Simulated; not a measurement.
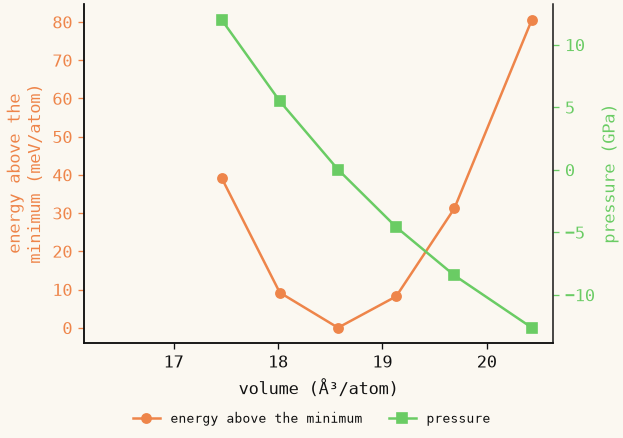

Plotted: energy above the minimum and pressure against volume for SrIr₂, space group Fd-3m (No. 227).

Structure:
```
Sr Ir
1.0
     0.00000    3.81956    3.81956
     3.81956    0.00000    3.81956
     3.81956    3.81956    0.00000
Sr Ir
2 4
Direct
  0.00000 0.00000 0.00000
  0.25000 0.25000 0.25000
  0.62500 0.62500 0.62500
  0.12500 0.62500 0.62500
  0.62500 0.62500 0.12500
  0.62500 0.12500 0.62500
```

Method: third-order Birch-Murnaghan fit to density functional energies at scaled volumes of the given relaxed cell, shape and atoms relaxed at each volume (as far as symmetry leaves them free); energies count from the fitted minimum; plane waves with PAW datasets, Γ-centred k mesh. Level: PBEsol, no spin polarisation.

wave cutoff 420 eV; k mesh 8×8×8; occupations Gaussian; smearing width 0.1 eV.

The points at volume 16.346 Å³/atom and 16.903 Å³/atom are left out of the plot. What values does the calculation give there?

```json
{"volume (Å³/atom)": "16.346", "energy above the minimum (meV/atom)": "177.9", "pressure (GPa)": "28.94"}
{"volume (Å³/atom)": "16.903", "energy above the minimum (meV/atom)": "93.9", "pressure (GPa)": "19.74"}
```

Wall time of the runs with 6 atoms in the input, where recorded: PBEsol single point (7 runs), 5.4 to 8 s each; PBEsol cell relaxation, 37 s. They ran on 2 threads of AMD EPYC 7R43 (Zen 3) or Arm Neoverse V1. This isn't a like-for-like benchmark. The hosts were shared, and the program was a development build.
